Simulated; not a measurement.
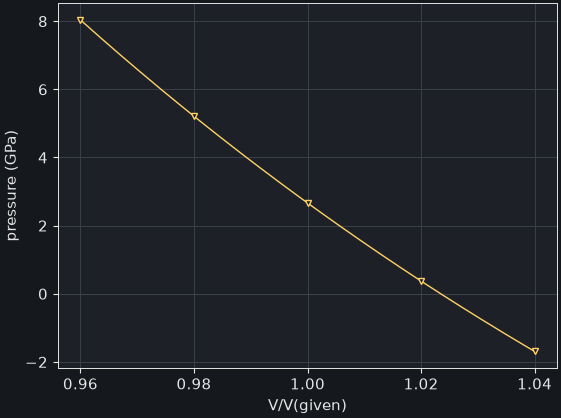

The figure shows the pressure against V/V(given) for YRh, space group Pm-3m (No. 221).

Cell as given: a = 3.407 Å, b = 3.407 Å, c = 3.407 Å, α = 90.00°, β = 90.00°, γ = 90.00°; 2 atoms.

How it was computed, with an electronic-structure code: periodic Kohn-Sham DFT of a crystal at fixed atoms, scaled to the stated factor times the given cell; pressure positive in compression. Level: PBE.

```csv
setting,value
method,frozen-core PAW
relativity,scalar
k mesh,11×11×11
occupations,Fermi–Dirac
smearing width,0.05 eV
wave cutoff,420 eV
PAW set,soft_2
```

V(given) is 19.77 Å³/atom.

Give the values behind the plot as a table.

```csv
V/V(given),pressure (GPa)
0.96,8.038
0.98,5.211
1.00,2.666
1.02,0.373
1.04,-1.692
```

Cost: 5 timed runs behind this (inputs of 2 atoms) took 3.1 to 10 s of wall time each (median 3.6 s), on one thread of Arm Neoverse V2. The hosts were shared, so the times are rough. The program was a development build.
